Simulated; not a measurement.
CO2

```cif
data_structure
_symmetry_space_group_name_H-M 'P 1'
_symmetry_Int_Tables_number 1
_cell_length_a 6.0041
_cell_length_b 5.3953
_cell_length_c 7.0503
_cell_angle_alpha 90.000
_cell_angle_beta 90.000
_cell_angle_gamma 90.000
_cell_volume 228.39
loop_
_atom_site_label
_atom_site_type_symbol
_atom_site_fract_x
_atom_site_fract_y
_atom_site_fract_z
_atom_site_occupancy
C1 C 0.00000 0.00000 0.00000 1
C2 C 0.50000 0.50000 0.00000 1
C3 C 0.00000 0.50000 0.50000 1
C4 C 0.50000 0.00000 0.50000 1
O1 O 0.00000 0.17475 0.90174 1
O2 O 0.50000 0.67475 0.90174 1
O3 O 0.00000 0.82525 0.09826 1
O4 O 0.50000 0.32525 0.09826 1
O5 O 0.00000 0.32525 0.40174 1
O6 O 0.50000 0.82525 0.40174 1
O7 O 0.00000 0.67475 0.59826 1
O8 O 0.50000 0.17475 0.59826 1
```

Space group Cmce; a cell that goes back to a database of computed crystals (as listed there, or changed since), not necessarily the ambient phase.

All numbers below come from DFT PBE, scalar-relativistic, plane waves, PAW.

In a PAW calculation such maps are meaningful between the atoms, not at the nuclei.

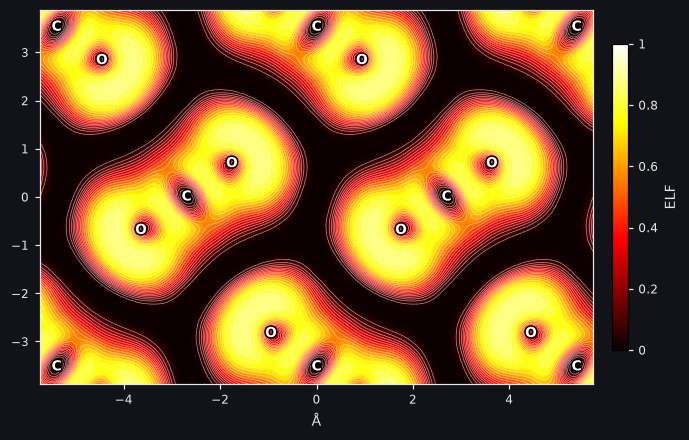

Figure 1. Electron localisation function on the (100) plane of the conventional cell.

Read the bonding off the picture.

Answer.
- The plane passes through C and O nuclei.
- C–O (1.17 Å): the ELF peaks at about 0.80 between the atoms (inside overlapping PAW spheres, so only a guide); a short, multiple covalent bond.
- The ELF also peaks beside O, away from the bonds: lone-pair regions.

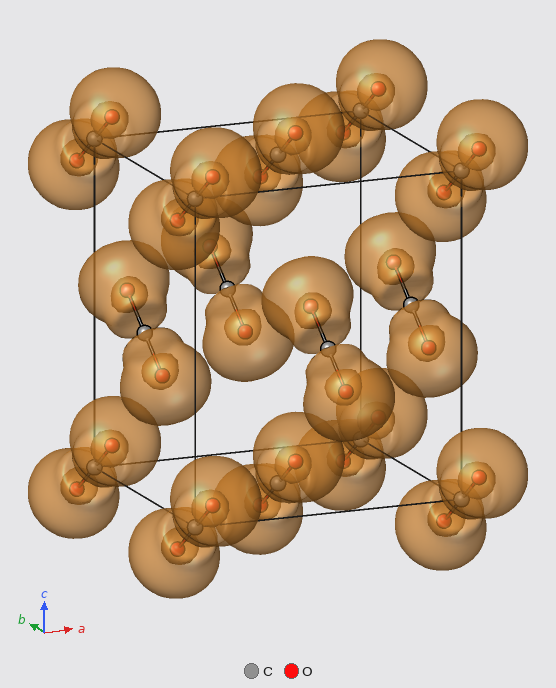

Figure 2. Isosurface of the electron localisation function at 0.7 (orange), seen slightly off an axis. Only the valence region is drawn (cores and ρ < 0.01 e/Å³ removed). Sticks mark near contacts.

Where are the electrons localised?

Answer. The surface consists of eight regions on O in which the atom's valence shell and bonds are merged, counted in one cell of 12 atoms. Regions shared between cells count once.

Metal or insulator at this level of theory?

Answer. It is gapped, with a Kohn–Sham gap of 6.5 eV at the computed k-points (the band edges may lie off the mesh, which would make the gap smaller).

Run time: the PBE cell relaxation behind this (6 atoms in its input) took 1.7 min of wall time on 2 threads of Arm Neoverse N1, with a peak memory of 0.4 GiB. Command: `dft run input.yaml --threads 2 --pin off --max-ram 5120MiB --backend cpu --events-out ev --progress --plain --runs-dir out`. The host was shared, so the time is rough. The program was a development build.
